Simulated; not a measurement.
The calculation's input:

```
crystal:
  lattice:
    - [0.0, 4.71625711, 7.3627753715]
    - [2.3595806657, 0.0, 7.3627753715]
    - [2.3595806657, 4.71625711, 0.0]
  atoms:
    - { symbol: Si, position: [0.93676892, 0.93676892, 0.56323108] }
    - { symbol: Si, position: [0.68676892, 0.68676892, 0.31323108] }
    - { symbol: Si, position: [0.31323108, 0.31323108, 0.68676892] }
    - { symbol: Si, position: [0.56323108, 0.56323108, 0.93676892] }
    - { symbol: O, position: [0.0634396, 0.4365604, 0.0634396] }
    - { symbol: O, position: [0.4365604, 0.0634396, 0.4365604] }
    - { symbol: O, position: [0.8134396, 0.1865604, 0.8134396] }
    - { symbol: O, position: [0.1865604, 0.8134396, 0.1865604] }
    - { symbol: O, position: [0.125, 0.625, 0.625] }
    - { symbol: O, position: [0.625, 0.625, 0.625] }
    - { symbol: O, position: [0.625, 0.625, 0.125] }
    - { symbol: O, position: [0.625, 0.125, 0.625] }
hamiltonian:
  xc: r2scan
  pseudopotentials: { kind: paw }
  dispersion: d3bj
kpoints:
  mp_grid: { grid: [7, 7, 7] }
scf:
  occupations: { method: fermi_dirac, width: 0.05 }
output:
  forces: true
  stress: true
  eigenvalues: true
  write_density: true
  write_potential: true
  elf: true
  volumetric_format: npy
relax:
  f_tol: 0.01
  max_steps: 40
  cell: { stress_tol: 0.05 }
```

Run with:

```sh
dft run input.yaml --threads 4 --pin off --max-ram 11264MiB --backend cpu --events-out ev --progress --plain --runs-dir out
```

Below, planes, directions and counts refer to the conventional cell (a = 4.70 Å, b = 9.41 Å, c = 14.71 Å, α = 90.00°, β = 90.00°, γ = 90.00°).

The fields are those of the run's last geometry, not of the input's.

Space group Fddd; a cell that goes back to a database of computed crystals (as listed there, or changed since), not necessarily the ambient phase.

All numbers below come from Kohn-Sham DFT of a periodic cell, r2SCAN with D3(BJ), built-in PAW.

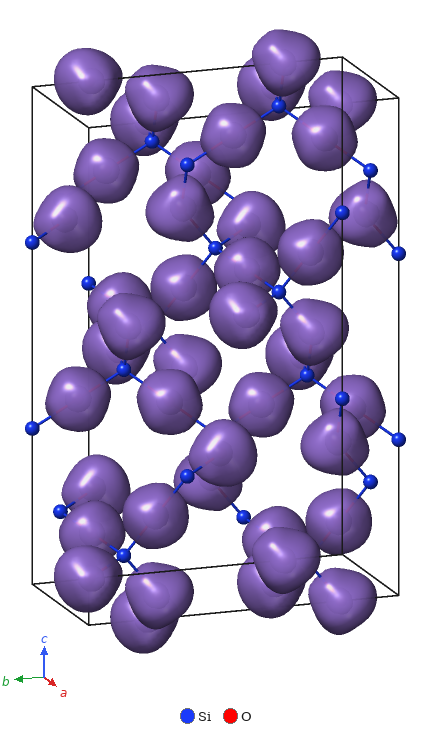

SiO₂. Isosurface of the ELF at 0.7 (purple), seen at an oblique angle. Core shells and regions of very low density are left out. Sticks mark near contacts.

In a PAW calculation such maps are meaningful between the atoms, not at the nuclei.

Identify the bonds, lone pairs and shells in this picture.

Answer. The surface consists of 32 regions on O in which the atom's valence shell and bonds are merged, counted in one cell of 48 atoms. Regions shared between cells count once. Along the contacts the grid gives the following. Si–O (1.60 Å): the ELF peaks at about 0.85 between the atoms, as expected for a short, strongly polar bond.

Does the calculation make it a metal, or give it a gap?

Answer. It is gapped, with a Kohn–Sham gap of 6.4 eV on the k-point mesh, an upper bound to the gap of this method.

Time and hardware: the r2SCAN+D3(BJ) cell relaxation behind this (12 atoms in its input) needed 1.8 min of wall time on 4 threads of Arm Neoverse V1, with a peak memory of 1.4 GiB. The host was shared, and the program was a development build.
